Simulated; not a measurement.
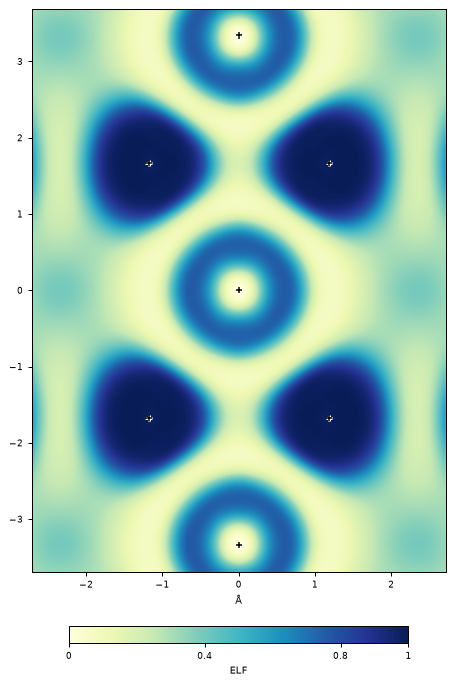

The electron localisation function on a plane through atoms (crosses mark nuclei in the plane).

Theory: DFT PBEsol, scalar-relativistic, plane waves, PAW.

Candidates:
A. ScH2, a = 4.73 Å, b = 4.73 Å, c = 4.73 Å, α = 90.00°, β = 90.00°, γ = 90.00°. Space group Fm-3m; computed without spin polarisation.
B. VH2, a = 4.16 Å, b = 4.16 Å, c = 4.16 Å, α = 90.00°, β = 90.00°, γ = 90.00°. Space group Fm-3m; computed without spin polarisation.

Which candidate gave the map?

Candidate A: ScH2 on the (011) plane of the conventional cell, which holds Sc and H. Sc–H (2.05 Å): the ELF climbs to about 1 towards the hydrogen.

Timing: of two timed runs behind this (PBEsol cell relaxation), the shorter took 5.1 s of wall time and the longer 6.6 s, on one thread of Arm Neoverse V1 or Intel Xeon 6975P-C (Granite Rapids). Shared hosts; development build.
